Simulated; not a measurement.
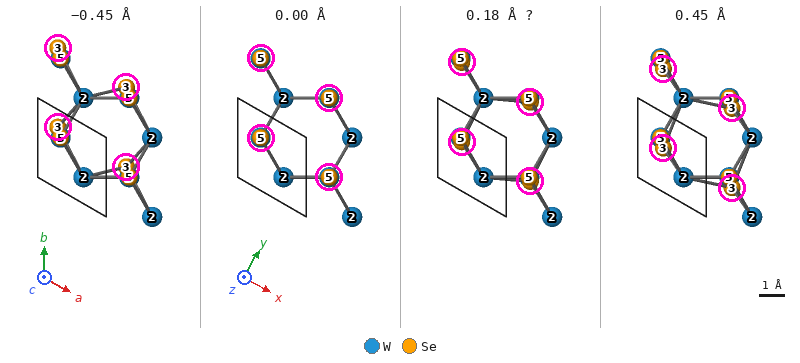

Energy scan for crystalline WSe2 (P6_3/mmc), in which a Se atom (one in each cell of 6 atoms) is moved along Cartesian [1 -1 0], all else fixed. A ball-and-stick model of the cell of the calculation, repeated 2 × 2 × 1 with one cell outlined, seen along the c axis. The ringed atoms are those of the scanned coordinate.

The calculation used an electronic-structure code, DFT LDA, scalar-relativistic, plane waves, PAW. Set-up: plane-wave cutoff 420 eV; k-point mesh 12 × 12 × 2; occupations gaussian; smearing width 0.05 eV; no spin polarisation. Energies (free energies at the smearing named) are counted from the cell as listed in its source, which wasn't relaxed.

```
displacement (Å)  energy change (meV/cell)
           −0.45                       741
           −0.36                       494
           −0.27                       288
           −0.18                       133
           −0.09                        34
            0.00                         0
            0.18                         ?
            0.27                       340
            0.36                       616
            0.45                       977
```

> One row is withheld. What is its energy?

A straight line between the two neighbours gives 227 meV/cell. A cubic through the four nearest rows (−0.09, 0.00, 0.27, 0.36) gives, with Lagrange weights, (−0.2000)(34) + (0.5000)(0) + (1.0000)(340) + (−0.3000)(616) = 148 meV/cell. The calculation gives 148 meV/cell, so the cubic is right to the digits shown and the straight line 79 meV/cell too high, as the curve bends upwards here.

The whole profile:

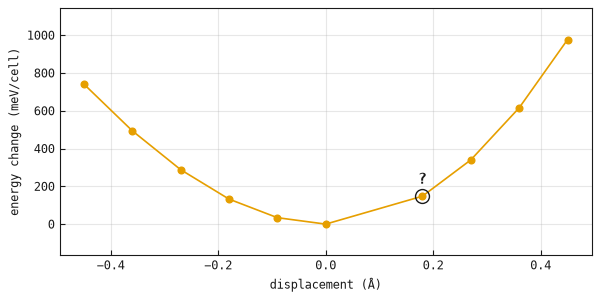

Run times: 10 of the runs behind this (LDA single point; inputs of 6 atoms) took 8.5 to 60 s of wall time each (median 48 s), on 2 threads of Arm Neoverse V1. Launch command: `dft run input.yaml --threads 2 --pin off --max-ram 5120MiB --backend cpu --events-out ev --progress --plain --runs-dir out`. The hosts were shared with other jobs. The program was a development build.
